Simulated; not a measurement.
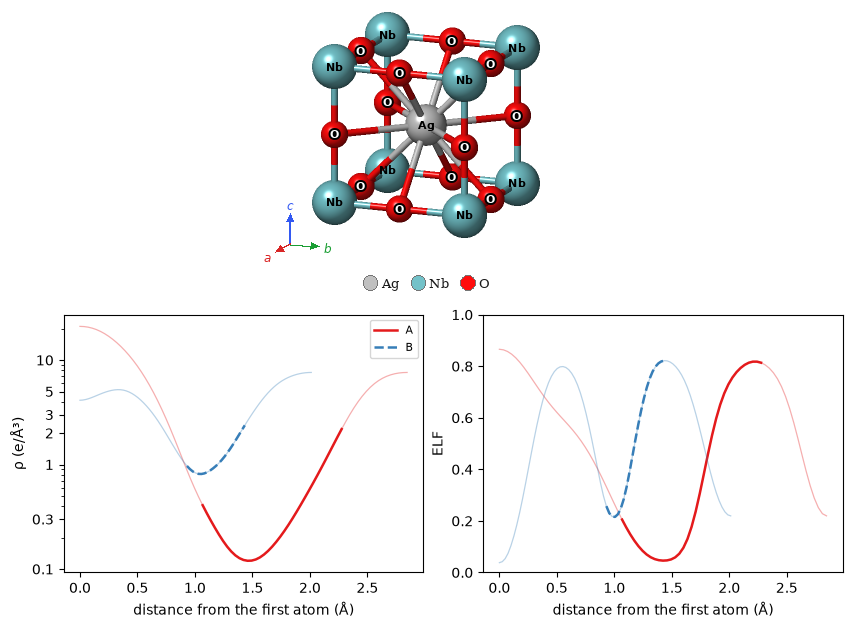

Figure. NbAgO3. Valence electron density and electron localisation function along straight lines between neighbouring atoms. Thin, pale parts lie inside the atomic spheres. The structure is drawn too.

Space group Pm-3m; a structure from a database of computed crystals, not necessarily the ambient phase; computed pressure about −11 GPa in this cell.

Computed with an electronic-structure code, Kohn-Sham DFT of a periodic cell, HSE06, built-in PAW.

Core electrons are frozen (PAW), and the valence fields are smoothed inside the atomic spheres.

```
Ag Nb O
1.0
     4.02399    0.00000    0.00000
     0.00000    4.02399    0.00000
     0.00000    0.00000    4.02399
Ag Nb O
1 1 3
Direct
  0.50000 0.50000 0.50000
  0.00000 0.00000 0.00000
  0.00000 0.00000 0.50000
  0.00000 0.50000 0.00000
  0.50000 0.00000 0.00000
```

> Which curve belongs to which contact (Ag–O and Nb–O)? The first atom named is at distance zero.

Curve A: Ag–O (2.85 Å): the density is about 0.12 e/Å³ at the midpoint; the ELF is about 0.05 at the midpoint: no localised pair shows between them. Curve B: Nb–O (2.01 Å): ρ is about 0.83 e/Å³ halfway; the ELF peaks at about 0.80 in the valence shell of O, 0.6 Å from its nucleus, and drops to about 0.20 between the two atoms: no shared electron pair shows on this line.

Time and hardware: a run of the HSE06 band structure behind this (5 atoms in its input) took 70 s of wall time on one NVIDIA H100 GPU, with 2 threads of AMD EPYC 7R13 (Zen 3). The host was shared with other jobs. The program was a development build.
